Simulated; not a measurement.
Geometry relaxation, with input and output: MoSe2 (part 2 of 2)

The same run, continued: MoSe2 (P6₃/mmc, 6 atoms in the cell); DFT PBE+D3(BJ), scalar-relativistic, plane waves, PAW, no spin polarisation; cutoff 420 eV, 9×9×2 k-mesh, Gaussian smearing of 0.02 eV. The structure derives from a Materials Project entry.

Geometry of the input (Å; fractional positions):
```
3.3223  0.0000  0.0000
-1.6611  2.8772  0.0000
0.0000  0.0000  13.5430
Mo 0.6667  0.3333  0.7500
Mo 0.3333  0.6667  0.2500
Se 0.3333  0.6667  0.8722
Se 0.6667  0.3333  0.3722
Se 0.3333  0.6667  0.6278
Se 0.6667  0.3333  0.1278
```

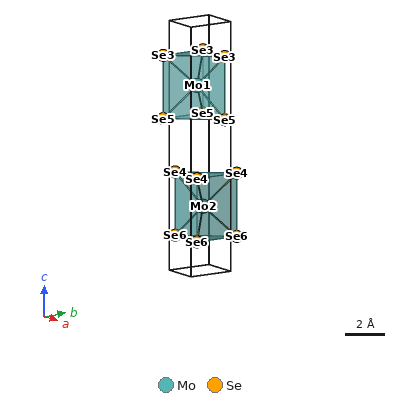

The geometry at step 3 of the log (polyhedral view of the cell of the calculation, seen slightly off an axis; polyhedra are completed across the faces of the cell; atoms are numbered from 1 in the order of the input).

### The program's output, continued
```
Crystal: 6 atoms, lattice volume = 117.557 Å³
Basis set: ecut = 420 eV, 2347 PW (Γ), exchange–correlation on 48×48×192 points (8 copies of the dense FFT grid, shifted against one another)
iter 1 solved again at ethr=1.56e-5 eV; its pass at ethr=3.10e-3 eV (dr2=1.43e-2 eV) is discarded
SCF iter   1: F=—  HF=-31795.176816 eV  |F-HF|=—  |Δ(HF+E_count)|=         —  Δρ=3.41e-3  dr2=1.41e-2  ethr=1.56e-5  ⟨swp⟩=2.8  Hψ=6671  notcnv=0
preconditioner: auto → Resta (q_TF=auto, 2.619 Å⁻¹)  ε∞=6.6  [insulator: Δε(μ)=0.793 eV  Ē_g=8.645 eV  σ=0.020 eV  W_gap=1.00  n_scr=40 (ndim 8)  ℏωp=20.5 eV  f_vac=0.024  D(μ)=0.00/eV (n_scr^D=0)  ε∞_Penn≈6.6]
SCF iter   2: F=—  HF=-31795.173867 eV  |F-HF|=—  |Δ(HF+E_count)|=   2.95e-3  Δρ=1.84e-3  dr2=3.86e-3  ethr=1.53e-5  ⟨swp⟩=2.1  Hψ=1735  notcnv=0
SCF iter   3: F=—  HF=-31795.173229 eV  |F-HF|=—  |Δ(HF+E_count)|=   6.38e-4  Δρ=5.16e-4  dr2=6.39e-4  ethr=4.19e-6  ⟨swp⟩=2.4  Hψ=2485  notcnv=0
SCF iter   4: F=—  HF=-31795.173186 eV  |F-HF|=—  |Δ(HF+E_count)|=   4.24e-5  Δρ=2.87e-4  dr2=1.54e-4  ethr=6.95e-7  ⟨swp⟩=2.3  Hψ=2409  notcnv=0
SCF iter   5: F=—  HF=-31795.173192 eV  |F-HF|=—  |Δ(HF+E_count)|=   5.80e-6  Δρ=8.30e-5  dr2=1.44e-5  ethr=1.68e-7  ⟨swp⟩=1.9  Hψ=1498  notcnv=0
SCF iter   6: F=—  HF=-31795.173195 eV  |F-HF|=—  |Δ(HF+E_count)|=   2.90e-6  Δρ=3.43e-5  dr2=2.74e-6  ethr=1.57e-8  ⟨swp⟩=2.0  Hψ=2396  notcnv=0
SCF iter   7: F=-31795.173198 eV  HF=-31795.173197 eV  |F-HF|=2.86e-7  |Δ(HF+E_count)|=   2.21e-6  Δρ=1.02e-5  dr2=1.66e-7  ethr=6.52e-10  ⟨swp⟩=10.8  Hψ=12062  notcnv=0
SCF 5 converged in 7 iterations: F = -31795.173198 eV  dr2 = 1.66e-7
relax step   5: F+E_penalty+E_count = -31795.17319760 eV  Δ(F+E_penalty+E_count) = -5.217e-3 eV  max|allowed force component| = 4.618e-2 eV/Å  Δτ_max = 0.0455 Å  P = -0.025 GPa  Ω = 117.557 Å³  energy of the carried Pulay correction = +1.571e-3 eV  (7 SCF iters, dr2 threshold 6.00e-7 eV, accepted)
Crystal: 6 atoms, lattice volume = 118.373 Å³
iter 1 solved again at ethr=1.45e-6 eV; its pass at ethr=3.10e-3 eV (dr2=1.34e-3 eV) is discarded
SCF iter   1: F=—  HF=-31795.175379 eV  |F-HF|=—  |Δ(HF+E_count)|=         —  Δρ=1.14e-3  dr2=1.26e-3  ethr=1.45e-6  ⟨swp⟩=3.0  Hψ=6235  notcnv=0
preconditioner: auto → Resta (q_TF=auto, 2.616 Å⁻¹)  ε∞=6.6  [insulator: Δε(μ)=0.852 eV  Ē_g=8.637 eV  σ=0.020 eV  W_gap=1.00  n_scr=40 (ndim 8)  ℏωp=20.5 eV  f_vac=0.031  D(μ)=0.00/eV (n_scr^D=0)  ε∞_Penn≈6.6]
SCF iter   2: F=—  HF=-31795.175109 eV  |F-HF|=—  |Δ(HF+E_count)|=   2.70e-4  Δρ=6.07e-4  dr2=3.85e-4  ethr=1.37e-6  ⟨swp⟩=2.2  Hψ=1741  notcnv=0
SCF iter   3: F=—  HF=-31795.175059 eV  |F-HF|=—  |Δ(HF+E_count)|=   4.97e-5  Δρ=1.84e-4  dr2=8.28e-5  ethr=4.18e-7  ⟨swp⟩=2.1  Hψ=2418  notcnv=0
SCF iter   4: F=—  HF=-31795.175037 eV  |F-HF|=—  |Δ(HF+E_count)|=   2.22e-5  Δρ=8.96e-5  dr2=1.38e-5  ethr=9.00e-8  ⟨swp⟩=2.4  Hψ=1889  notcnv=0
SCF iter   5: F=—  HF=-31795.175039 eV  |F-HF|=—  |Δ(HF+E_count)|=   2.12e-6  Δρ=2.59e-5  dr2=2.07e-6  ethr=1.50e-8  ⟨swp⟩=2.2  Hψ=2149  notcnv=0
SCF iter   6: F=—  HF=-31795.175039 eV  |F-HF|=—  |Δ(HF+E_count)|=   4.38e-7  Δρ=1.07e-5  dr2=3.04e-7  ethr=2.25e-9  ⟨swp⟩=2.0  Hψ=2393  notcnv=0
SCF iter   7: F=-31795.175039 eV  HF=-31795.175039 eV  |F-HF|=1.66e-8  |Δ(HF+E_count)|=   1.21e-7  Δρ=3.96e-6  dr2=2.13e-8  ethr=1.45e-10  ⟨swp⟩=9.6  Hψ=9846  notcnv=0
SCF 6 converged in 7 iterations: F = -31795.175039 eV  dr2 = 2.13e-8
relax step   6: F+E_penalty+E_count = -31795.17503938 eV  Δ(F+E_penalty+E_count) = -1.842e-3 eV  max|allowed force component| = 1.342e-3 eV/Å  Δτ_max = 0.0146 Å  P = +0.001 GPa  Ω = 118.373 Å³  energy of the carried Pulay correction = +1.459e-3 eV  (7 SCF iters, dr2 threshold 1.33e-7 eV, accepted)
Basis set: ecut = 420 eV, 2347 PW (Γ), exchange–correlation on 48×48×180 points (8 copies of the dense FFT grid, shifted against one another)
Initial wavefunctions: pseudopotential atomic-orbital guess (no wavefunctions were taken with the density)
iter 1 solved again at ethr=5.50e-8 eV; its pass at ethr=3.10e-3 eV (dr2=5.06e-5 eV) is discarded
SCF iter   1: F=—  HF=-31795.173531 eV  |F-HF|=—  |Δ(HF+E_count)|=         —  Δρ=1.25e-4  dr2=2.58e-6  ethr=5.50e-8  ⟨swp⟩=3.8  Hψ=8540  notcnv=0
preconditioner: auto → Resta (q_TF=auto, 2.616 Å⁻¹)  ε∞=6.6  [insulator: Δε(μ)=0.849 eV  Ē_g=8.640 eV  σ=0.020 eV  W_gap=1.00  n_scr=40 (ndim 8)  ℏωp=20.5 eV  f_vac=0.029  D(μ)=0.00/eV (n_scr^D=0)  ε∞_Penn≈6.6]
SCF iter   2: F=—  HF=-31795.173536 eV  |F-HF|=—  |Δ(HF+E_count)|=   4.56e-6  Δρ=6.58e-5  dr2=7.80e-7  ethr=2.81e-9  ⟨swp⟩=2.7  Hψ=2385  notcnv=0
SCF iter   3: F=—  HF=-31795.173537 eV  |F-HF|=—  |Δ(HF+E_count)|=   5.70e-7  Δρ=1.72e-5  dr2=1.44e-7  ethr=8.48e-10  ⟨swp⟩=2.0  Hψ=2441  notcnv=0
SCF iter   4: F=—  HF=-31795.173537 eV  |F-HF|=—  |Δ(HF+E_count)|=   2.69e-8  Δρ=4.68e-6  dr2=3.48e-8  ethr=1.56e-10  ⟨swp⟩=2.3  Hψ=1902  notcnv=0
SCF iter   5: F=—  HF=-31795.173537 eV  |F-HF|=—  |Δ(HF+E_count)|=  7.97e-10  Δρ=1.26e-6  dr2=1.32e-9  ethr=3.79e-11  ⟨swp⟩=1.8  Hψ=1476  notcnv=0
SCF iter   6: F=—  HF=-31795.173537 eV  |F-HF|=—  |Δ(HF+E_count)|=  6.11e-10  Δρ=2.50e-7  dr2=1.38e-10  ethr=1.43e-12  ⟨swp⟩=2.0  Hψ=1786  notcnv=0
SCF iter   7: F=-31795.173537 eV  HF=-31795.173537 eV  |F-HF|=7.28e-12  |Δ(HF+E_count)|=  1.49e-10  Δρ=7.27e-8  dr2=8.35e-12  ethr=1.00e-12  ⟨swp⟩=6.0  Hψ=5883  notcnv=0
SCF 7 converged in 7 iterations: F = -31795.173537 eV  dr2 = 8.35e-12
relax step   7: F+E_penalty+E_count = -31795.17353666 eV  Δ(F+E_penalty+E_count) = +1.503e-3 eV  max|allowed force component| = 1.225e-3 eV/Å  Δτ_max = 0.0000 Å  P = +0.002 GPa  Ω = 118.373 Å³  stress off target by 1.66e-2 GPa  SCF on the basis re-selected at this cell (its energy is not comparable with the rows above)  (7 SCF iters)
basis re-selected at this cell: Δ(F+E_penalty+E_count) = +1.503e-3 eV, ΔP = +0.001 GPa vs the last step (what re-selecting the basis moved, of the pressure what is left beyond the Pulay correction that the steps carried, after the strain that the cell walked since its last selection, with what the two solves' SCF thresholds leave and, on support functions, any second-order correction that the steps lacked; it is no measure of the basis error at this ecutwfc). The dense FFT grid was sized anew with the basis: this SCF ran on 24×24×90 points, the steps before it on 24×24×96, so part of this shift can come from that change (see relax.cell in the input reference). This SCF's stress stands 1.66e-2 GPa from its target on what of the cell is left free (relax.cell.stress_tol is 5.00e-2 GPa) and its largest allowed force component is 1.22e-3 eV/Å (relax.f_tol is 5.00e-3 eV/Å): within both
SCF converged after 7 iterations
Free energy (F): -31795.173537 eV
Harris-Foulkes:  -31795.173537 eV  (|F-HF|=7.28e-12)
Internal energy: -31795.173537 eV  (E = F + TS)
E sigma→0 (E₀):  -31795.173537 eV
Fermi energy:    13.280654 eV
--- Per-component energies (eV) ---
  E_band       = -1592.137982
  E_kinetic    = 1360.829596
  E_local      = -11450.592688  (includes V_loc(G=0)·N_el)
  E_nonlocal   = -2095.726312
  E_hartree    = 5430.506149
  E_xc         = -786.646492
  E_vxc        = -854.667645  (∫ρ·V_xc dr)
  E_paw        = -14048.312002  (= ΣΔE_a)
  E_vpaw       = 587.009013  (= ΣTr[D̂ρ^β])
  E_aug_tail   = -0.002281  (compensation charges beyond the density's cutoff)
  E_ewald      = -10202.352818
  E_disp       = -2.876688  (pairwise vdW)
  E_smearing   = -0.000000  (= −TS)
  E_closure    = 0.000000  (closes the sum)
  Σ components = -31795.173537   (vs F -31795.173537, Δ=0.00e0)
--- Forces (eV/Å), atoms counted from 1 ---
  atom   1  Mo    -0.00000000    -0.00000000     0.00000000
  atom   2  Mo     0.00000000     0.00000000    -0.00000000
  atom   3  Se     0.00000000     0.00000000    -0.00122493
  atom   4  Se    -0.00000000    -0.00000000    -0.00122493
  atom   5  Se    -0.00000000     0.00000000     0.00122493
  atom   6  Se    -0.00000000    -0.00000000     0.00122493
  max |Σ_I F_I| component: 1.16e-17 eV/Å
--- Stress (GPa, compression-positive) ---
       -0.004742      -0.000000      -0.000000
       -0.000000      -0.004742      -0.000000
       -0.000000      -0.000000       0.016627
  P = ⅓ Tr σ = 0.0024 GPa (0.024 kbar)
--- Band table (eV; the first three rows and the last of 24) ---
  k-point 0: bands = ["-48.3416", "-48.3416", "-34.9559", "-34.9559", "-34.9558", "-34.9558", "-34.9555", "-34.9555", "-34.9555", "-34.9555", "-34.9207", "-34.9207", "-34.9203", "-34.9203", "-34.9198", "-34.9198", "-34.9194", "-34.9194", "-34.9070", "-34.9067", "-34.9050", "-34.9046", "-22.5091", "-22.5091", "-22.3072", "-22.3072", "-22.3072", "-22.3072", "-2.0852", "-1.7121", "-1.1779", "-0.6287", "6.2530", "7.5682", "9.2926", "10.3348", "10.3348", "10.3557", "10.3557", "11.3141", "11.3141", "11.3761", "11.3761", "11.6658", "12.1741", "12.8565", "15.3199", "15.3199", "15.4086", "15.4086", "15.4605", "15.4605", "15.7157", "15.7157", "18.2215", "18.7261"]
  k-point 1: bands = ["-48.3416", "-48.3416", "-34.9559", "-34.9559", "-34.9559", "-34.9559", "-34.9555", "-34.9555", "-34.9555", "-34.9555", "-34.9206", "-34.9206", "-34.9206", "-34.9206", "-34.9195", "-34.9195", "-34.9195", "-34.9195", "-34.9069", "-34.9069", "-34.9048", "-34.9048", "-22.5091", "-22.5091", "-22.3072", "-22.3072", "-22.3072", "-22.3072", "-1.9446", "-1.9446", "-0.8602", "-0.8602", "6.7650", "6.7650", "10.3450", "10.3450", "10.3450", "10.3450", "10.4353", "10.4353", "11.3452", "11.3452", "11.3452", "11.3452", "12.6937", "12.6937", "15.3370", "15.3370", "15.3370", "15.3370", "15.6149", "15.6149", "15.6149", "15.6149", "18.5134", "18.5134"]
  k-point 2: bands = ["-48.3387", "-48.3387", "-34.9558", "-34.9557", "-34.9556", "-34.9555", "-34.9554", "-34.9553", "-34.9550", "-34.9550", "-34.9208", "-34.9208", "-34.9204", "-34.9204", "-34.9201", "-34.9199", "-34.9197", "-34.9194", "-34.9068", "-34.9064", "-34.9047", "-34.9044", "-22.5019", "-22.5019", "-22.3401", "-22.3401", "-22.3147", "-22.3147", "-1.9105", "-1.5424", "-1.0697", "-0.5441", "6.4646", "7.7744", "9.1086", "9.8866", "9.9365", "10.4989", "10.5346", "10.6784", "11.0337", "11.1094", "11.3336", "11.7067", "12.2865", "12.5415", "14.9324", "14.9787", "15.0869", "15.1687", "15.1833", "15.4913", "15.5182", "15.6956", "19.0964", "19.5375"]
  k-point 23: bands = ["-48.3134", "-48.3134", "-34.9537", "-34.9537", "-34.9529", "-34.9529", "-34.9527", "-34.9527", "-34.9526", "-34.9526", "-34.9223", "-34.9223", "-34.9215", "-34.9215", "-34.9207", "-34.9207", "-34.9202", "-34.9202", "-34.9045", "-34.9045", "-34.9022", "-34.9022", "-22.5155", "-22.5155", "-22.4813", "-22.4813", "-22.4398", "-22.4398", "0.2262", "0.2262", "0.2863", "0.2863", "7.2858", "7.2858", "7.7567", "7.7567", "8.3943", "8.3943", "8.6533", "8.6533", "9.7107", "9.7107", "10.2242", "10.2242", "12.4207", "12.4207", "14.0288", "14.0288", "14.9088", "14.9088", "15.5641", "15.5641", "16.7763", "16.7763", "19.1664", "19.1664"]
--- Relaxed structure (6 steps of the walk, 5 accepted, 1 SCFs on fresh bases) ---
  F+E_penalty+E_count = -31795.17353666 eV   max|allowed force component| = 1.225e-3 eV/Å   (the final SCF, on the basis selected at the relaxed cell)
  cell:  # Å, volume = 118.3731 Å³
    - [3.2771374019150366, -1.0171454513958624e-33, 5.9026057283075955e-34]
    - [-1.6385687009575183, 2.838084241750556, -8.063109373391724e-34]
    - [2.4061550986783443e-33, -2.4061550986783443e-33, 12.727202988770182]
  atoms:
    - { symbol: Mo, position: [0.6666666666666666, 0.3333333333333333, 0.7500000000000001] }
    - { symbol: Mo, position: [0.3333333333333333, 0.6666666666666666, 0.25] }
    - { symbol: Se, position: [0.3333333333333333, 0.6666666666666666, 0.8815286229794933] }
    - { symbol: Se, position: [0.6666666666666666, 0.3333333333333333, 0.38152862297949336] }
    - { symbol: Se, position: [0.3333333333333333, 0.6666666666666666, 0.6184713770205067] }
    - { symbol: Se, position: [0.6666666666666666, 0.3333333333333333, 0.11847137702050664] }
```

### Trajectory as extended XYZ (Å, eV, eV/Å), 7 frames, from step=1 to step=7
```
6
Lattice="3.3223 0.0000 0.0000 -1.6611 2.8772 0.0000 0.0000 0.0000 13.5430" Properties=species:S:1:pos:R:3:forces:R:3 step=1 energy=-31795.06533 pressure_GPa=-2.05
Mo    1.6611    0.9591   10.1572    0.0000   0.0000   0.0000
Mo    0.0000    1.9181    3.3857    0.0000   0.0000   0.0000
Se    0.0000    1.9181   11.8125    0.0000   0.0000   0.1709
Se    1.6611    0.9591    5.0410    0.0000   0.0000   0.1709
Se    0.0000    1.9181    8.5020    0.0000   0.0000  -0.1709
Se    1.6611    0.9591    1.7305    0.0000   0.0000  -0.1709
6
Lattice="3.1713 0.0000 0.0000 -1.5857 2.7464 0.0000 0.0000 0.0000 12.8813" Properties=species:S:1:pos:R:3:forces:R:3 step=2 energy=-31794.96368 pressure_GPa=2.91 accepted=F
Mo    1.5857    0.9155    9.6610    0.0000   0.0000   0.0000
Mo    0.0000    1.8310    3.2203    0.0000   0.0000   0.0000
Se    0.0000    1.8310   11.4036    0.0000   0.0000  -0.5061
Se    1.5857    0.9155    4.9630    0.0000   0.0000  -0.5061
Se    0.0000    1.8310    7.9183    0.0000   0.0000   0.5061
Se    1.5857    0.9155    1.4777    0.0000   0.0000   0.5061
6
Lattice="3.2846 0.0000 0.0000 -1.6423 2.8446 0.0000 0.0000 0.0000 13.2245" Properties=species:S:1:pos:R:3:forces:R:3 step=3 energy=-31795.14411 pressure_GPa=-1.02
Mo    1.6423    0.9482    9.9183    0.0000   0.0000   0.0000
Mo    0.0000    1.8964    3.3061    0.0000   0.0000   0.0000
Se    0.0000    1.8964   11.5937    0.0000   0.0000   0.0243
Se    1.6423    0.9482    4.9815    0.0000   0.0000   0.0243
Se    0.0000    1.8964    8.2430    0.0000   0.0000  -0.0243
Se    1.6423    0.9482    1.6307    0.0000   0.0000  -0.0243
6
Lattice="3.2839 0.0000 0.0000 -1.6419 2.8439 0.0000 0.0000 0.0000 12.8859" Properties=species:S:1:pos:R:3:forces:R:3 step=4 energy=-31795.16798 pressure_GPa=0.03
Mo    1.6419    0.9480    9.6644    0.0000   0.0000   0.0000
Mo    0.0000    1.8959    3.2215    0.0000   0.0000   0.0000
Se    0.0000    1.8959   11.3299    0.0000   0.0000   0.1447
Se    1.6419    0.9480    4.8869    0.0000   0.0000   0.1447
Se    0.0000    1.8959    7.9990    0.0000   0.0000  -0.1447
Se    1.6419    0.9480    1.5560    0.0000   0.0000  -0.1447
6
Lattice="3.2788 0.0000 0.0000 -1.6394 2.8395 0.0000 0.0000 0.0000 12.6267" Properties=species:S:1:pos:R:3:forces:R:3 step=5 energy=-31795.17320 pressure_GPa=-0.03
Mo    1.6394    0.9465    9.4700    0.0000   0.0000   0.0000
Mo    0.0000    1.8930    3.1567    0.0000   0.0000   0.0000
Se    0.0000    1.8930   11.1444    0.0000   0.0000  -0.0462
Se    1.6394    0.9465    4.8310    0.0000   0.0000  -0.0462
Se    0.0000    1.8930    7.7957    0.0000   0.0000   0.0462
Se    1.6394    0.9465    1.4823    0.0000   0.0000   0.0462
6
Lattice="3.2771 0.0000 0.0000 -1.6386 2.8381 0.0000 0.0000 0.0000 12.7272" Properties=species:S:1:pos:R:3:forces:R:3 step=6 energy=-31795.17504 pressure_GPa=0.00
Mo    1.6386    0.9460    9.5454    0.0000   0.0000   0.0000
Mo    0.0000    1.8921    3.1818    0.0000   0.0000   0.0000
Se    0.0000    1.8921   11.2194    0.0000   0.0000  -0.0013
Se    1.6386    0.9460    4.8558    0.0000   0.0000  -0.0013
Se    0.0000    1.8921    7.8714    0.0000   0.0000   0.0013
Se    1.6386    0.9460    1.5078    0.0000   0.0000   0.0013
6
Lattice="3.2771 0.0000 0.0000 -1.6386 2.8381 0.0000 0.0000 0.0000 12.7272" Properties=species:S:1:pos:R:3:forces:R:3 step=7 energy=-31795.17354 pressure_GPa=0.00
Mo    1.6386    0.9460    9.5454    0.0000   0.0000   0.0000
Mo    0.0000    1.8921    3.1818    0.0000   0.0000   0.0000
Se    0.0000    1.8921   11.2194    0.0000   0.0000  -0.0012
Se    1.6386    0.9460    4.8558    0.0000   0.0000  -0.0012
Se    0.0000    1.8921    7.8714    0.0000   0.0000   0.0012
Se    1.6386    0.9460    1.5078    0.0000   0.0000   0.0012
```

### Results in brief

- outcome: converged
- space group (tolerance 0.01 Å): P6₃/mmc (194)
- electrons treated: 92
- free energy: −31795.1735 eV
- Fermi energy: 13.281 eV
- gap on the k-point mesh: 0.85 eV
- pressure: 0.00 GPa
- final volume: 118.37 Å³
- largest force (length of the vector) at the end: 0.001 eV/Å
- final cell: a = 3.277 Å, b = 3.277 Å, c = 12.727 Å, α = 90.00°, β = 90.00°, γ = 120.00°
- hardware: 2 threads of AMD EPYC (Zen 3), 189 GiB of memory available, shared host
- wall time: 87 s (CPU time 2.8 min)
- peak memory: 0.54 GiB
